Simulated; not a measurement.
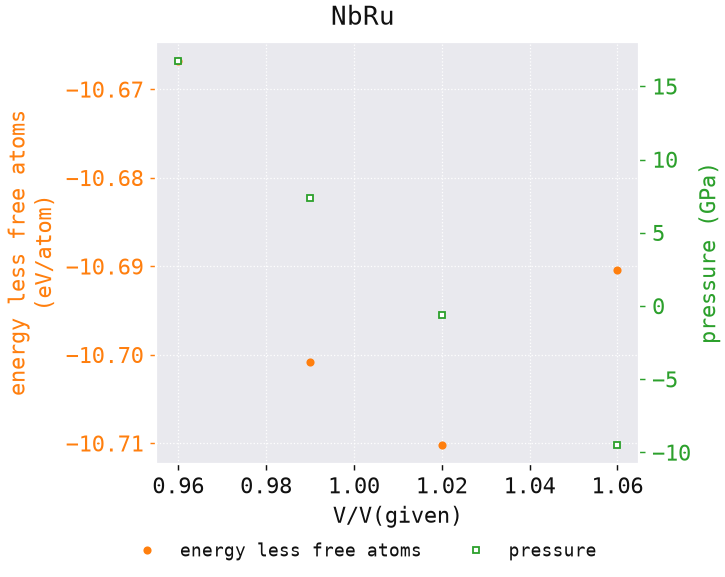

Plotted: energy less free atoms and pressure against V/V(given) for NbRu, space group P4/mmm (No. 123).

Cell as given: a = 3.000 Å, b = 3.000 Å, c = 3.380 Å, α = 90.00°, β = 90.00°, γ = 90.00°; 2 atoms.

How it was computed, with an electronic-structure code: periodic Kohn-Sham DFT of a crystal at fixed atoms, scaled to the stated factor times the given cell; pressure positive in compression, energy less spherical unpolarised free atoms. Level: PBEsol.

- method: all-electron LAPW
- relativity: scalar
- k mesh: 11×11×10
- occupations: Fermi–Dirac
- smearing width: 0.05 eV
- basis error target: 0.5 (meV/atom)
- nucleus: Gaussian

V(given) is 15.21 Å³/atom.

Tabulate the plotted points.

```csv
V/V(given),energy less free atoms (eV/atom),pressure (GPa)
0.96,-10.6668,16.7
0.99,-10.7008,7.4
1.02,-10.7102,-0.6
1.06,-10.6904,-9.5
```

Note: the atomic fractions, and in a volume scan the shape, are frozen while scaling, which makes layered, chain and framework solids too stiff.

Timing: 4 timed runs behind this (inputs of 2 atoms) took 53 to 57 s of wall time each, on one thread of Arm Neoverse V1. Launch command: `dft run input.yaml --threads 1 --pin off --max-ram 3072MiB --backend cpu --events-out ev --progress --plain --runs-dir out`. The hosts were shared, so the times are rough. The program was a development build.
